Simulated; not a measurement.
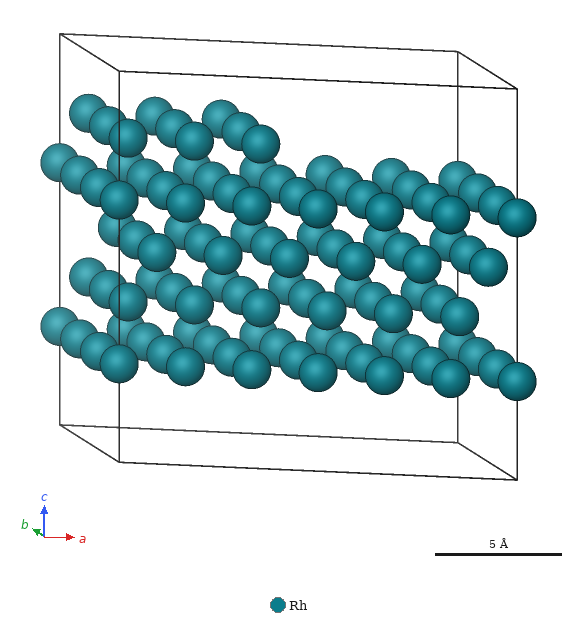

Fig. 1: The structure as given in the input (spheres-only view of the 1 × 3 repeat of the cell, with the vacuum cut short, seen slightly off an axis). An atom can appear more than once, as a periodic image.

## Geometry relaxation, with input and output: Rh (part 1 of 3)

System: Rh (slab, 27 atoms in the cell).
Method: DFT PBE, scalar-relativistic, plane waves, PAW, no spin polarisation.

The structure derives from an entry of the Crystallography Open Database. The input holds or restrains some coordinates. It belongs to a series of runs on one base structure; here: stripe over 3 of 6 cells, two steps.

Output:
```
Engine: dft, aarch64-unknown-linux-gnu
Pseudopotentials: kind: paw
Pseudopotential: Rh, paw, valence charge 17, recommended cutoff 420 eV (normal), Rh.paw
Functional definition: PBE
  parameter kappa = 0.804
  parameter beta = 0.06672455060314922
  exchange = pbe_x(kappa = kappa, mu = beta*pi^2/3)
  correlation = pbe_c(beta = beta)
Crystal: 27 atoms, lattice volume = 794.411 Å³
Basis set: ecut = 420 eV, 15575 PW (Γ), exchange–correlation on 240×40×288 points (8 copies of the dense FFT grid, shifted against one another)
Bands: 276, of which v1, the nominal top of the filled ones, is band 230 counted from 1 (229 counted from 0)
Symmetry: 2 space group operations
Space group: Pm (ITA 6), of the structure as read, at distance tolerance 9.3e-5 Å
k-points: 11 of 24 (time reversal used)
Non-local potential: Rh, projectors of the file, l = 0: 3, l = 1: 2, l = 2: 2, l = 3: 1
PAW form: soft (Blöchl's): semilocal exchange-correlation on the pseudo side does not see the compensation charge
PAW one-centre angular grid: Rh, 590 points (default); XC on 64 Gauss nodes
Initial density: superposition of atomic densities (neutral atoms: chi_scale 0, normalization atom), corrected by the library's trained network
Initial wavefunctions: pseudopotential atomic-orbital guess
Functional: x = pbe(κ = 0.804, μ = 0.2195149727645171), c = pbe(β = 0.06672455060314922)
SCF iter   1: F=—  HF=-172867.269007 eV  |F-HF|=—  |Δ(HF+E_count)|=         —  Δρ=9.68e-3  dr2=9.54e0  ethr=1.77e-3  p=0.095 e·Å  D=2.16e-2 V/Å  ΔV_dip=-0.45 eV  dr2_dipole=6.17e0  V_vac-E_F(+/−)=4.62/5.07 eV  ⟨swp⟩=7.5  Hψ=13070  notcnv=0  defer=88
efield: sawtooth ramp at fractional position 0.7641 (placed from the atoms, in the widest stretch of the axis that holds none; the zero of the levels goes with the place), width 0.0400; the density the first Hamiltonian is built on has a dipole p = 0.095 e·Å; the dipole correction subtracts the counter field D = 2.16e-2 V/Å, which shifts the + side's vacuum level by -0.45 eV against the − side's; the planar-averaged density in the ramp window peaks in size at 2.6e-4 e/Å³
preconditioner: auto → LDOS  [metal: Δε(μ)=0.004 eV  Ē_g=5.288 eV  σ=0.100 eV  W_gap=0.02  n_scr=176 (ndim 8)  ℏωp=20.5 eV  f_vac=0.463  D(μ)=41.00/eV (n_scr^D=394)  β→1.0]
SCF iter   2: F=—  HF=-172867.201561 eV  |F-HF|=—  |Δ(HF+E_count)|=   6.74e-2  Δρ=3.76e-3  dr2=3.90e-1  ethr=1.77e-3  p=0.066 e·Å  D=1.50e-2 V/Å  ΔV_dip=-0.31 eV  dr2_dipole=1.76e-1  V_vac-E_F(+/−)=4.85/5.16 eV  ⟨swp⟩=1.0  Hψ=3498  notcnv=0  defer=129
SCF iter   3: F=—  HF=-172867.201418 eV  |F-HF|=—  |Δ(HF+E_count)|=   1.42e-4  Δρ=1.29e-3  dr2=2.72e-2  ethr=8.49e-5  p=0.072 e·Å  D=1.64e-2 V/Å  ΔV_dip=-0.34 eV  dr2_dipole=1.12e-2  V_vac-E_F(+/−)=4.83/5.17 eV  ⟨swp⟩=2.1  Hψ=3290  notcnv=0  defer=167
SCF iter   4: F=—  HF=-172867.198880 eV  |F-HF|=—  |Δ(HF+E_count)|=   2.54e-3  Δρ=3.37e-4  dr2=2.86e-3  ethr=5.92e-6  p=0.070 e·Å  D=1.59e-2 V/Å  ΔV_dip=-0.33 eV  dr2_dipole=1.13e-3  V_vac-E_F(+/−)=4.84/5.17 eV  ⟨swp⟩=2.0  Hψ=4031  notcnv=0  defer=167
SCF iter   5: F=—  HF=-172867.200030 eV  |F-HF|=—  |Δ(HF+E_count)|=   1.15e-3  Δρ=1.39e-4  dr2=3.63e-4  ethr=6.24e-7  p=0.069 e·Å  D=1.58e-2 V/Å  ΔV_dip=-0.33 eV  dr2_dipole=7.71e-6  V_vac-E_F(+/−)=4.84/5.17 eV  ⟨swp⟩=1.6  Hψ=3513  notcnv=0  defer=167
SCF iter   6: F=—  HF=-172867.200070 eV  |F-HF|=—  |Δ(HF+E_count)|=   4.04e-5  Δρ=5.05e-5  dr2=5.14e-5  ethr=7.92e-8  p=0.069 e·Å  D=1.58e-2 V/Å  ΔV_dip=-0.33 eV  dr2_dipole=3.73e-6  V_vac-E_F(+/−)=4.84/5.17 eV  ⟨swp⟩=2.0  Hψ=3246  notcnv=0  defer=167
SCF iter   7: F=-172867.200082 eV  HF=-172867.200082 eV  |F-HF|=6.02e-8  |Δ(HF+E_count)|=   1.19e-5  Δρ=1.27e-5  dr2=2.40e-6  ethr=2.18e-9  p=0.069 e·Å  D=1.58e-2 V/Å  ΔV_dip=-0.33 eV  dr2_dipole=4.09e-7  V_vac-E_F(+/−)=4.84/5.17 eV  ⟨swp⟩=22.5  Hψ=29529  notcnv=0
SCF 1 converged in 7 iterations: F = -172867.200082 eV  dr2 = 2.40e-6
  greatest PAW one-centre occupation: 1.000 electrons in one spin orbital (limit 2), on the Rh atom at site 5 (counted from 0), in its partial waves of l = 0
relax step   1: F+E_penalty+E_count = -172867.20008197 eV  Δ(F+E_penalty+E_count) = +0.000e0 eV  max|allowed force component| = 7.934e-1 eV/Å  Δτ_max = 0.0000 Å  (7 SCF iters, dr2 threshold 1.00e-5 eV, accepted)
Initial density: handed on by an earlier stage of this run
Initial wavefunctions: those handed on with the density
iter 1 solved again at ethr=2.07e-3 eV; its pass at ethr=3.10e-3 eV (dr2=9.50e0 eV) is discarded
SCF iter   1: F=—  HF=-172867.558774 eV  |F-HF|=—  |Δ(HF+E_count)|=         —  Δρ=1.58e-2  dr2=8.24e0  ethr=2.07e-3  p=0.069 e·Å  D=1.58e-2 V/Å  ΔV_dip=-0.33 eV  dr2_dipole=3.74e0  V_vac-E_F(+/−)=4.82/5.14 eV  ⟨swp⟩=1.2  Hψ=9465  notcnv=0  defer=259
efield: sawtooth ramp at fractional position 0.7641 (handed on by an earlier solve), width 0.0400; the density the first Hamiltonian is built on has a dipole p = 0.069 e·Å; the dipole correction subtracts the counter field D = 1.58e-2 V/Å, which shifts the + side's vacuum level by -0.33 eV against the − side's; the planar-averaged density in the ramp window peaks in size at 8.7e-6 e/Å³
preconditioner: auto → LDOS  [metal: Δε(μ)=0.004 eV  Ē_g=5.368 eV  σ=0.100 eV  W_gap=0.02  n_scr=176 (ndim 8)  ℏωp=20.5 eV  f_vac=0.470  D(μ)=41.67/eV (n_scr^D=426)  β→1.0]
SCF iter   2: F=—  HF=-172867.408922 eV  |F-HF|=—  |Δ(HF+E_count)|=   1.50e-1  Δρ=6.47e-3  dr2=2.50e-1  ethr=1.80e-3  p=0.066 e·Å  D=1.50e-2 V/Å  ΔV_dip=-0.31 eV  dr2_dipole=3.99e-2  V_vac-E_F(+/−)=4.85/5.16 eV  ⟨swp⟩=2.1  Hψ=2980  notcnv=0  defer=260
SCF iter   3: F=—  HF=-172867.404208 eV  |F-HF|=—  |Δ(HF+E_count)|=   4.71e-3  Δρ=4.11e-3  dr2=1.37e-1  ethr=5.44e-5  p=0.081 e·Å  D=1.85e-2 V/Å  ΔV_dip=-0.39 eV  dr2_dipole=1.57e-3  V_vac-E_F(+/−)=4.78/5.17 eV  ⟨swp⟩=3.0  Hψ=6650  notcnv=0  defer=262
SCF iter   4: F=—  HF=-172867.377656 eV  |F-HF|=—  |Δ(HF+E_count)|=   2.66e-2  Δρ=7.93e-4  dr2=8.40e-3  ethr=2.99e-5  p=0.073 e·Å  D=1.66e-2 V/Å  ΔV_dip=-0.35 eV  dr2_dipole=4.74e-6  V_vac-E_F(+/−)=4.82/5.17 eV  ⟨swp⟩=2.0  Hψ=5113  notcnv=0  defer=262
SCF iter   5: F=—  HF=-172867.378362 eV  |F-HF|=—  |Δ(HF+E_count)|=   7.05e-4  Δρ=3.70e-4  dr2=2.44e-3  ethr=1.83e-6  p=0.072 e·Å  D=1.63e-2 V/Å  ΔV_dip=-0.34 eV  dr2_dipole=1.84e-4  V_vac-E_F(+/−)=4.83/5.17 eV  ⟨swp⟩=3.0  Hψ=5092  notcnv=0  defer=262
SCF iter   6: F=—  HF=-172867.378755 eV  |F-HF|=—  |Δ(HF+E_count)|=   3.93e-4  Δρ=1.74e-4  dr2=4.69e-4  ethr=5.32e-7  p=0.071 e·Å  D=1.62e-2 V/Å  ΔV_dip=-0.34 eV  dr2_dipole=1.74e-6  V_vac-E_F(+/−)=4.83/5.17 eV  ⟨swp⟩=1.9  Hψ=3772  notcnv=0  defer=262
SCF iter   7: F=-172867.378842 eV  HF=-172867.378854 eV  |F-HF|=1.26e-5  |Δ(HF+E_count)|=   9.90e-5  Δρ=4.46e-5  dr2=2.97e-5  ethr=8.57e-9  p=0.070 e·Å  D=1.60e-2 V/Å  ΔV_dip=-0.33 eV  dr2_dipole=2.13e-7  V_vac-E_F(+/−)=4.83/5.17 eV  ⟨swp⟩=21.6  Hψ=32391  notcnv=0
SCF 2 converged in 7 iterations: F = -172867.378842 eV  dr2 = 2.97e-5
  greatest PAW one-centre occupation: 1.000 electrons in one spin orbital (limit 2), on the Rh atom at site 20 (counted from 0), in its partial waves of l = 0
relax step   2: F+E_penalty+E_count = -172867.37884155 eV  Δ(F+E_penalty+E_count) = -1.788e-1 eV  max|allowed force component| = 3.967e-1 eV/Å  Δτ_max = 0.1948 Å  (7 SCF iters, dr2 threshold 3.93e-5 eV, accepted)
SCF iter   1: F=—  HF=-172867.405336 eV  |F-HF|=—  |Δ(HF+E_count)|=         —  Δρ=2.76e-3  dr2=7.65e-2  ethr=8.75e-4  p=0.070 e·Å  D=1.60e-2 V/Å  ΔV_dip=-0.33 eV  dr2_dipole=6.53e-3  V_vac-E_F(+/−)=4.84/5.17 eV  ⟨swp⟩=2.3  Hψ=4065  notcnv=0  defer=263
efield: sawtooth ramp at fractional position 0.7641 (handed on by an earlier solve), width 0.0400; the density the first Hamiltonian is built on has a dipole p = 0.070 e·Å; the dipole correction subtracts the counter field D = 1.60e-2 V/Å, which shifts the + side's vacuum level by -0.33 eV against the − side's; the planar-averaged density in the ramp window peaks in size at 8.3e-6 e/Å³
preconditioner: auto → LDOS  [metal: Δε(μ)=0.007 eV  Ē_g=5.359 eV  σ=0.100 eV  W_gap=0.04  n_scr=176 (ndim 8)  ℏωp=20.5 eV  f_vac=0.470  D(μ)=41.11/eV (n_scr^D=394)  β→1.0]
SCF iter   2: F=—  HF=-172867.403567 eV  |F-HF|=—  |Δ(HF+E_count)|=   1.77e-3  Δρ=1.13e-3  dr2=1.08e-2  ethr=1.67e-5  p=0.069 e·Å  D=1.57e-2 V/Å  ΔV_dip=-0.33 eV  dr2_dipole=2.79e-3  V_vac-E_F(+/−)=4.84/5.17 eV  ⟨swp⟩=2.0  Hψ=5035  notcnv=0  defer=263
SCF iter   3: F=—  HF=-172867.403079 eV  |F-HF|=—  |Δ(HF+E_count)|=   4.88e-4  Δρ=5.82e-4  dr2=3.47e-3  ethr=2.36e-6  p=0.069 e·Å  D=1.58e-2 V/Å  ΔV_dip=-0.33 eV  dr2_dipole=7.73e-5  V_vac-E_F(+/−)=4.83/5.16 eV  ⟨swp⟩=2.2  Hψ=4663  notcnv=0  defer=263
SCF iter   4: F=—  HF=-172867.403611 eV  |F-HF|=—  |Δ(HF+E_count)|=   5.32e-4  Δρ=2.28e-4  dr2=5.75e-4  ethr=7.57e-7  p=0.069 e·Å  D=1.57e-2 V/Å  ΔV_dip=-0.33 eV  dr2_dipole=7.51e-6  V_vac-E_F(+/−)=4.84/5.17 eV  ⟨swp⟩=2.7  Hψ=4365  notcnv=0  defer=263
SCF iter   5: F=—  HF=-172867.403547 eV  |F-HF|=—  |Δ(HF+E_count)|=   6.40e-5  Δρ=7.09e-5  dr2=8.03e-5  ethr=1.25e-7  p=0.069 e·Å  D=1.57e-2 V/Å  ΔV_dip=-0.33 eV  dr2_dipole=2.94e-6  V_vac-E_F(+/−)=4.84/5.17 eV  ⟨swp⟩=2.1  Hψ=4193  notcnv=0  defer=263
SCF iter   6: F=—  HF=-172867.403553 eV  |F-HF|=—  |Δ(HF+E_count)|=   6.04e-6  Δρ=3.33e-5  dr2=1.71e-5  ethr=1.75e-8  p=0.069 e·Å  D=1.58e-2 V/Å  ΔV_dip=-0.33 eV  dr2_dipole=1.56e-7  V_vac-E_F(+/−)=4.84/5.17 eV  ⟨swp⟩=2.0  Hψ=4108  notcnv=0  defer=263
SCF iter   7: F=-172867.403558 eV  HF=-172867.403559 eV  |F-HF|=5.55e-7  |Δ(HF+E_count)|=   6.06e-6  Δρ=7.27e-6  dr2=1.03e-6  ethr=2.14e-9  p=0.069 e·Å  D=1.58e-2 V/Å  ΔV_dip=-0.33 eV  dr2_dipole=1.58e-7  V_vac-E_F(+/−)=4.84/5.17 eV  ⟨swp⟩=21.0  Hψ=28184  notcnv=0
SCF 3 converged in 7 iterations: F = -172867.403558 eV  dr2 = 1.03e-6
relax step   3: F+E_penalty+E_count = -172867.40355840 eV  Δ(F+E_penalty+E_count) = -2.472e-2 eV  max|allowed force component| = 4.358e-2 eV/Å  Δτ_max = 0.0348 Å  (7 SCF iters, dr2 threshold 9.84e-6 eV, accepted)
SCF iter   1: F=—  HF=-172867.403525 eV  |F-HF|=—  |Δ(HF+E_count)|=         —  Δρ=5.75e-4  dr2=7.68e-3  ethr=8.82e-6  p=0.069 e·Å  D=1.58e-2 V/Å  ΔV_dip=-0.33 eV  dr2_dipole=4.04e-3  V_vac-E_F(+/−)=4.84/5.17 eV  ⟨swp⟩=2.0  Hψ=5012  notcnv=0  defer=225
efield: sawtooth ramp at fractional position 0.7641 (handed on by an earlier solve), width 0.0400; the density the first Hamiltonian is built on has a dipole p = 0.069 e·Å; the dipole correction subtracts the counter field D = 1.58e-2 V/Å, which shifts the + side's vacuum level by -0.33 eV against the − side's; the planar-averaged density in the ramp window peaks in size at 8.4e-6 e/Å³
preconditioner: auto → LDOS  [metal: Δε(μ)=0.008 eV  Ē_g=5.354 eV  σ=0.100 eV  W_gap=0.05  n_scr=176 (ndim 8)  ℏωp=20.5 eV  f_vac=0.469  D(μ)=41.18/eV (n_scr^D=394)  β→1.0]
SCF iter   2: F=—  HF=-172867.403367 eV  |F-HF|=—  |Δ(HF+E_count)|=   1.58e-4  Δρ=2.43e-4  dr2=4.50e-4  ethr=1.67e-6  p=0.069 e·Å  D=1.57e-2 V/Å  ΔV_dip=-0.33 eV  dr2_dipole=9.69e-5  V_vac-E_F(+/−)=4.84/5.17 eV  ⟨swp⟩=1.3  Hψ=3510  notcnv=0  defer=237
SCF iter   3: F=—  HF=-172867.403355 eV  |F-HF|=—  |Δ(HF+E_count)|=   1.20e-5  Δρ=1.54e-4  dr2=2.94e-4  ethr=9.80e-8  p=0.069 e·Å  D=1.56e-2 V/Å  ΔV_dip=-0.33 eV  dr2_dipole=6.49e-5  V_vac-E_F(+/−)=4.84/5.17 eV  ⟨swp⟩=3.0  Hψ=6397  notcnv=0  defer=237
SCF iter   4: F=—  HF=-172867.403301 eV  |F-HF|=—  |Δ(HF+E_count)|=   5.33e-5  Δρ=2.27e-5  dr2=1.19e-5  ethr=6.40e-8  p=0.069 e·Å  D=1.57e-2 V/Å  ΔV_dip=-0.33 eV  dr2_dipole=1.04e-6  V_vac-E_F(+/−)=4.84/5.17 eV  ⟨swp⟩=2.0  Hψ=4531  notcnv=0  defer=237
SCF iter   5: F=—  HF=-172867.404272 eV  |F-HF|=—  |Δ(HF+E_count)|=   9.71e-4  Δρ=9.15e-6  dr2=1.30e-6  ethr=2.58e-9  p=0.069 e·Å  D=1.57e-2 V/Å  ΔV_dip=-0.33 eV  dr2_dipole=2.76e-8  V_vac-E_F(+/−)=4.84/5.17 eV  ⟨swp⟩=3.2  Hψ=4919  notcnv=0  defer=237
SCF iter   6: F=—  HF=-172867.404274 eV  |F-HF|=—  |Δ(HF+E_count)|=   1.54e-6  Δρ=3.36e-6  dr2=1.75e-7  ethr=2.84e-10  p=0.069 e·Å  D=1.57e-2 V/Å  ΔV_dip=-0.33 eV  dr2_dipole=1.06e-9  V_vac-E_F(+/−)=4.84/5.17 eV  ⟨swp⟩=2.0  Hψ=3966  notcnv=0  defer=237
SCF iter   7: F=-172867.404274 eV  HF=-172867.404274 eV  |F-HF|=1.69e-9  |Δ(HF+E_count)|=   1.66e-7  Δρ=9.58e-7  dr2=1.05e-8  ethr=2.18e-11  p=0.069 e·Å  D=1.57e-2 V/Å  ΔV_dip=-0.33 eV  dr2_dipole=2.62e-10  V_vac-E_F(+/−)=4.84/5.17 eV  ⟨swp⟩=16.3  Hψ=23190  notcnv=0
SCF 4 converged in 7 iterations: F = -172867.404274 eV  dr2 = 1.05e-8
relax step   4: F+E_penalty+E_count = -172867.40427407 eV  Δ(F+E_penalty+E_count) = -7.157e-4 eV  max|allowed force component| = 1.322e-2 eV/Å  Δτ_max = 0.0077 Å  (7 SCF iters, accepted)
```

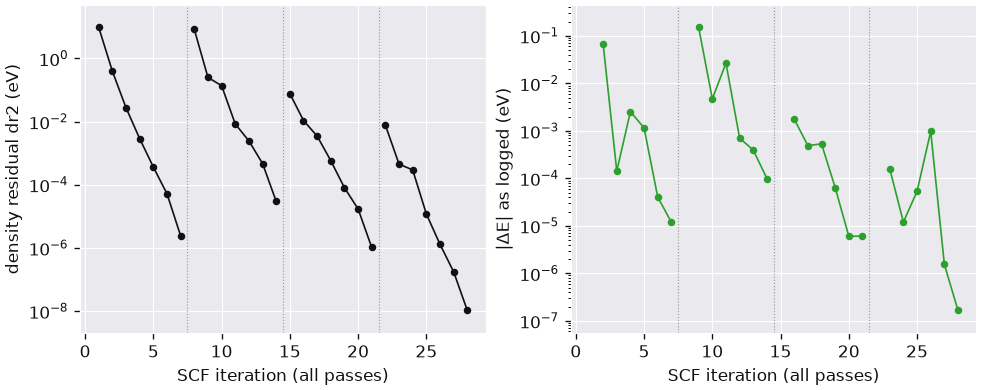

Fig. 2: Convergence of the self-consistent field: density residual dr2 and size of the energy change against the SCF iteration. The dotted lines part the SCF passes of the relaxation: geometry steps, rejected trials and re-solves on a re-selected basis. The passes take 7, 7, 7 and 7 iterations.

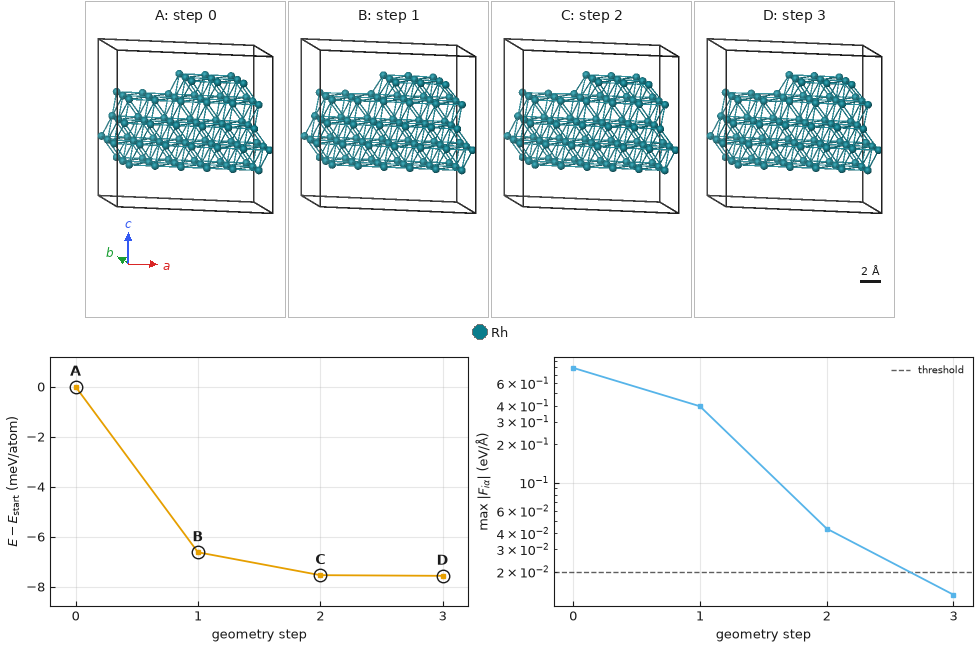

Fig. 3: Frames of the restrained relaxation (ball-and-stick view of the 1 × 3 repeat of the cell, with the vacuum cut short (origin shifted), seen slightly off an axis) above the curves, on which the letters mark them (the first geometry is step 0 here and step 1 in the log).

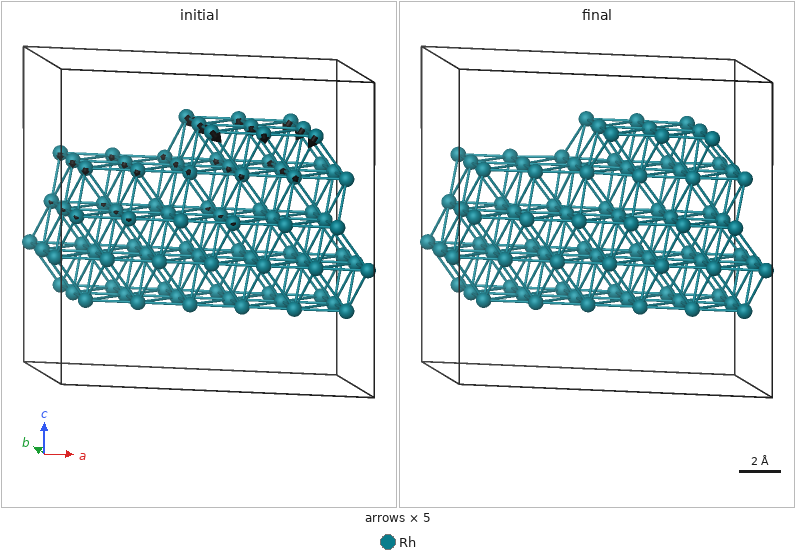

Fig. 4: Before (left) and after (right) the restrained relaxation, at one scale (ball-and-stick view of the 1 × 3 repeat of the cell, with the vacuum cut short (origin shifted), seen slightly off an axis). The black arrows give the displacements, magnified 5 times. Over 3 geometry steps the energy falls by 7.6 meV per atom. The largest force component left free by the constraints goes from 0.79 to 0.013 eV/Å. The atom that moves furthest is Rh25 (0.16 Å). The cell stays as it was. Among the contacts that change: Rh20–Rh25 2.708 → 2.588 Å, Rh21–Rh27 2.708 → 2.622 Å, Rh25–Rh26 2.708 → 2.634 Å, Rh3–Rh19 2.708 → 2.775 Å. (Atoms are counted from 1 in the order of the input.)

Timing: a run of the PBE relaxation behind this (27 atoms in its input) needed 2.4 min on 4 threads of AMD EPYC 9R45 (Zen 5), with a peak memory of 4.8 GiB. The command was `dft run input.yaml --threads 4 --pin off --max-ram 11264MiB --backend cpu --events-out ev --progress --plain --runs-dir out`. The host was shared, and the program was a development build.
